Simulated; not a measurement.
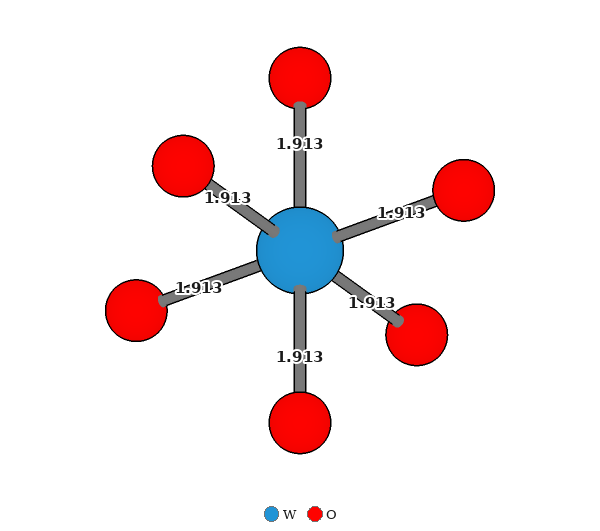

The surroundings of site W1 (at 0.000, 0.000, 0.000) in WO3 (Pm-3m), with bond lengths in Å.

Origin of the cell: the geometry relaxed with DFT PBE, scalar-relativistic, plane waves, PAW.

```xyz
4
Lattice="3.8261 0.0000 0.0000 0.0000 3.8261 0.0000 0.0000 0.0000 3.8261" Properties=species:S:1:pos:R:3 pbc="T T T"
W     0.0000    0.0000    0.0000
O     0.0000    0.0000    1.9131
O     0.0000    1.9131    0.0000
O     1.9131    0.0000    0.0000
```

Bond valence s = exp((R0 − d)/b), R0 fitted to published crystal structures with b = 0.37 Å; R0 in Å: W6+–O 1.913.

> Calculate the bond-valence sum of W1 from the bonds drawn.

6 × 1.000 = 6.00 v.u., against a formal valence of 6: a close match.

> And over the whole structure?

```tsv
site	x, y, z	formal valence	bond-valence sum	difference
W1	0.000, 0.000, 0.000	+6	6.04	0.04
O1	0.000, 0.000, 0.500	−2	2.01	0.01
```

These sums include all anions within 5 Å. The global instability index (root mean square of the differences over all atoms) is 0.02 v.u.: little strain. Cells relaxed with PBE tend to have slightly long bonds, which would lower such sums; a cell held at other lengths needn't follow.

Time and hardware: the PBE cell relaxation behind this (16 atoms in its input) took 20 s of wall time on 2 threads of Intel Xeon Platinum 8488C (Sapphire Rapids), with a peak memory of 0.83 GiB. The host was shared, so the time is rough. The program was a development build.
